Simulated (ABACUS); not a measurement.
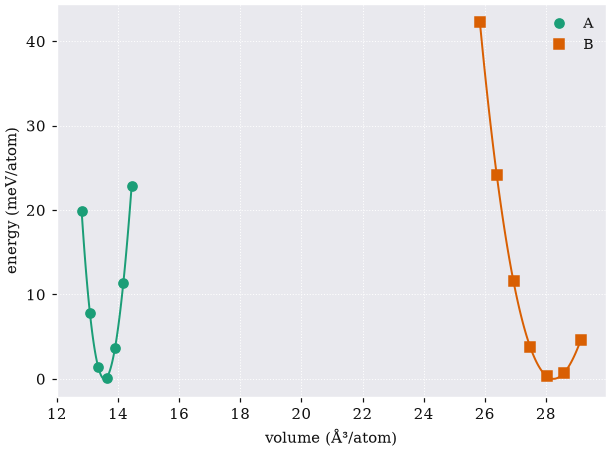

The figure compares two calculations of the energy against volume, each curve from its own zero. The first is for BAs, space group F-43m (No. 216).

The cell holds 2 atoms.

Computed with ABACUS 3.10.1: DFT in plane waves or numerical atomic orbitals with pseudopotentials, no spin polarisation; energies at scaled volumes of the given cell, shape and fractions fixed, counted from the fit's minimum, third-order Birch-Murnaghan fit. Level: PBEsol.

```csv
setting,value
k mesh,10×10×10
occupations,Fermi–Dirac
smearing width,0.05 eV
potentials,PseudoDojo NC SR 0.4.1 PBEsol standard
wave cutoff,1143 eV
density cutoff,4572 eV
program settings,basis pw
```

In the second, B is replaced by In on all its sites, which gives InAs in the same structure. The second calculation uses k mesh 8×8×8.

Question: Which of A and B is the second calculation, and what did the change do?

Answer: B. The equilibrium volume rises from 13.56 to 28.25 Å³/atom (+108 %) and the bulk modulus falls from 140 to 56 GPa (−60 %).

V0 and the bulk modulus come from third-order Birch–Murnaghan fits.

Timing: 16 timed runs behind this (PBEsol equation of state; inputs of 2 atoms) took 4.8 to 68 s of wall time each (median 9.3 s), on 4 MPI ranks of Intel Xeon 6975P-C (Granite Rapids). Launch command: `OMP_NUM_THREADS=1 mpirun -np 4 abacus > log`. The hosts were shared with other jobs, which can slow a run.
